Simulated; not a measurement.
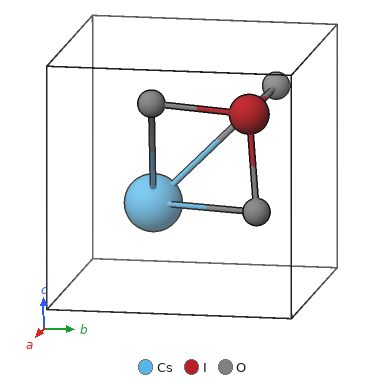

System: CsIO₃, space group R3m (No. 160). The picture shows the cell.

The given structure:
```xyz
5
Lattice="3.2594 1.8818 2.6713 -3.2594 1.8818 2.6713 0.0000 -3.7636 2.6713" Properties=species:S:1:pos:R:3 pbc="T T T"
Cs    0.0000    0.0000    2.4496
I     0.0000    0.0000    6.3130
O     1.4010   -0.8089    5.4594
O     0.0000    1.6177    5.4594
O    -1.4010   -0.8089    5.4594
```

Input of one of the runs behind the figure:
```
crystal:
  lattice:
    - [3.2593966184, 1.881813515, 2.6712591791]
    - [-3.2593966184, 1.881813515, 2.6712591791]
    - [0.0, -3.7636270301, 2.6712591791]
  atoms:
    - { symbol: Cs, position: [0.3056744363, 0.3056744363, 0.3056744363] }
    - { symbol: I, position: [0.7877662051, 0.7877662051, 0.7877662051] }
    - { symbol: O, position: [0.8245314563, 0.3946964461, 0.8245314563] }
    - { symbol: O, position: [0.8245314563, 0.8245314563, 0.3946964461] }
    - { symbol: O, position: [0.3946964461, 0.8245314563, 0.8245314563] }
basis:
  ecutwfc: 420
kpoints:
  mp_grid: { grid: [6, 6, 6] }
hamiltonian:
  xc: pbesol
scf:
  occupations: { method: fixed }
output:
  eigenvalues: true
phonons:
  method: dfpt
  dielectric: true
  rigid_motions: translations
  eigenvectors: true
```

Computed with an electronic-structure code: mode Grüneisen parameters, minus d ln(frequency) over d ln(volume), from cells at 0.98 and 1.02 times the rest volume with shape and atoms relaxed, modes matched by rank; plane waves with PAW datasets, Γ-centred k mesh. Level: PBEsol, no spin polarisation.

| setting | value |
| --- | --- |
| wave cutoff | 420 eV |
| k mesh | 6×6×6 |
| occupations | fixed |
| phonon method | linear response |
| q mesh | 1×1×1 |

Describe the result: the mode Grüneisen parameters against frequency.

They run from −0.32 to 2.91; 3 of the 12 modes have negative values and soften under compression.

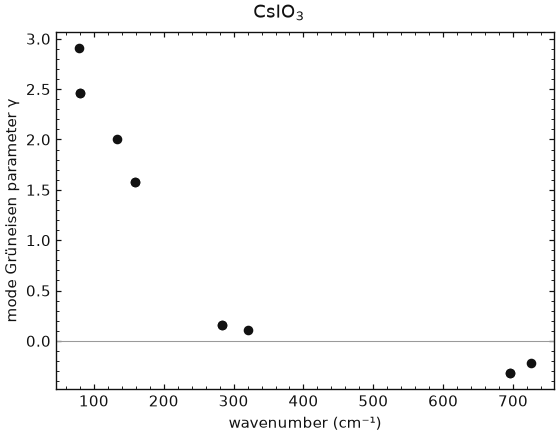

Wall-clock times: PBEsol cell relaxation (5 atoms), 28 s; PBEsol fixed-volume relaxation (2 runs, 5 atoms), 26 to 39 s each; PBEsol phonon run (3 runs), 3.1 to 3.4 min each. They ran on 2 threads (processor not recorded). This isn't a like-for-like benchmark. The program was a development build.
